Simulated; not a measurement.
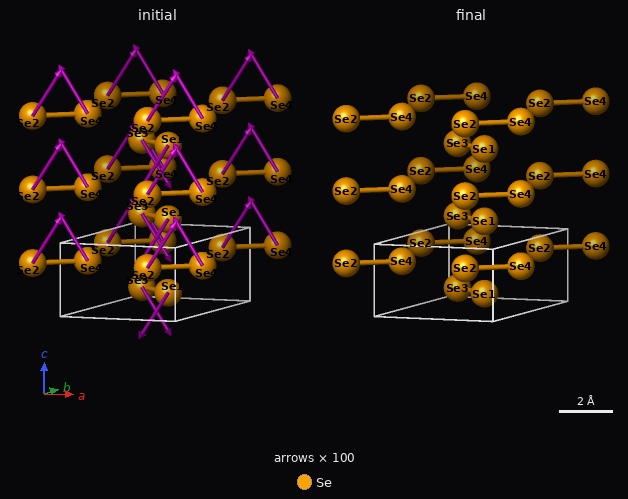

The structure of a crystal of Se (built on the database_18 type) before (left) and after (right) a relaxation, at one scale. The purple arrows give the displacements (the part carried along by the change of the cell is left out), 100 times their true length.

A ball-and-stick model of the cell of the calculation, repeated 1 × 1 × 3 with one cell outlined, seen slightly off an axis.

Case: structure listed in a database for this formula (P2_12_12, No. 18).

Theory: DFT r2SCAN, scalar-relativistic, plane waves, PAW. Settings: plane-wave cutoff 500 eV; k-point mesh 10 × 6 × 14; occupations gaussian; smearing width 0.1 eV; no spin polarisation; cell and atoms relaxed; force threshold 0.01 eV/Å; at most 80 steps.

**Describe what moved and what it gained.**

The largest moves relative to the cell, 0.022 Å, are those of Se1, Se2, Se3 and Se4. Se1 goes along [−1 0 −3]. The volume changes by +1.5 %, with a 4.738 → 4.901 Å (+3.4 %), b 7.852 → 7.836 Å (−0.2 %), c 2.839 → 2.791 Å (−1.7 %). Near-neighbour distances that change, for instance: Se1–Se3 2.254 → 2.277 Å. The space group (tolerance 0.01 Å) goes from P2_12_12 (No. 18) to Pnnm (No. 58). After 6 accepted moves (7 points after the start) the energy has fallen by 7.5 meV per atom. Largest force component: 0.29 eV/Å at the start, 0.0043 eV/Å at the end. The pressure goes from 0.37 to 0.02 GPa. At 1 point the geometry stayed and the basis and grid were re-selected for the new cell (energy shift of less than 0.05 meV per atom at most each time). The run took roughly 23 core-minutes on a shared host.
